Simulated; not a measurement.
Structure data:

```cif
data_structure
_symmetry_space_group_name_H-M 'P -3 m 1'
_symmetry_Int_Tables_number 164
_cell_length_a 4.2047
_cell_length_b 4.2047
_cell_length_c 10.1495
_cell_angle_alpha 90.000
_cell_angle_beta 90.000
_cell_angle_gamma 120.000
_cell_volume 155.40
loop_
_atom_site_label
_atom_site_type_symbol
_atom_site_symmetry_multiplicity
_atom_site_Wyckoff_symbol
_atom_site_fract_x
_atom_site_fract_y
_atom_site_fract_z
_atom_site_occupancy
Al1 Al 2 d 0.66667 0.33333 0.91544 1
Al2 Al 2 d 0.33333 0.66667 0.57718 1
Al3 Al 2 c 0.00000 0.00000 0.25369 1
Pt1 Pt 2 d 0.33333 0.66667 0.33826 1
Pt2 Pt 1 a 0.00000 0.00000 0.00000 1
```

**What does this file describe?**

The stoichiometry is Al₂Pt. The symmetry is that of P-3m1 (No. 164), on a primitive hexagonal lattice. The cell holds 9 atoms (6 Al, 3 Pt), Z = 3.

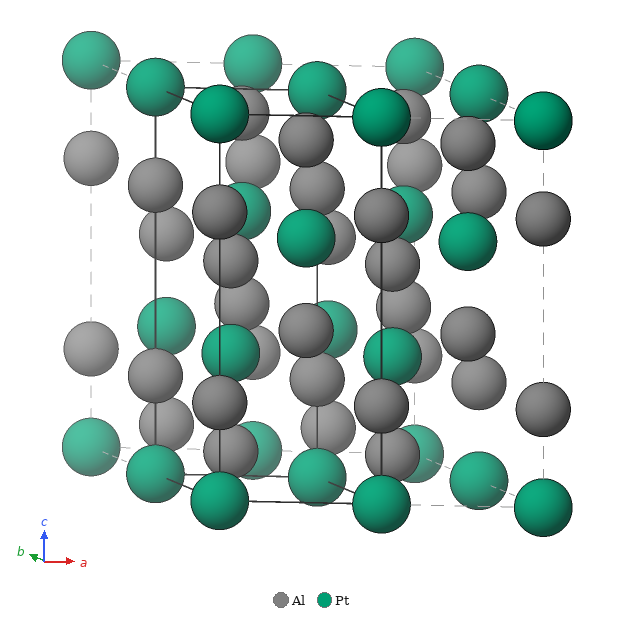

Structure drawing (spheres-only), viewed slightly off an axis. The structure is repeated 2×2×1 times; solid lines mark one conventional unit cell. Colours: aluminium grey, platinum teal.

The initial geometry was a structure as deposited in the Crystallography Open Database. The crystal was then opened or pressed together across a cut. It was run through an electronic-structure code as a DFT input.

Cost: the PBE single point behind this (9 atoms in its input) took 19 s of wall time on 2 threads of Arm Neoverse V1, with a peak memory of 0.7 GiB. Launch command: `dft run input.yaml --threads 2 --pin off --max-ram 5120MiB --backend cpu --events-out ev --progress --plain --runs-dir out`. The host was shared, so the time is rough. The program was a development build.
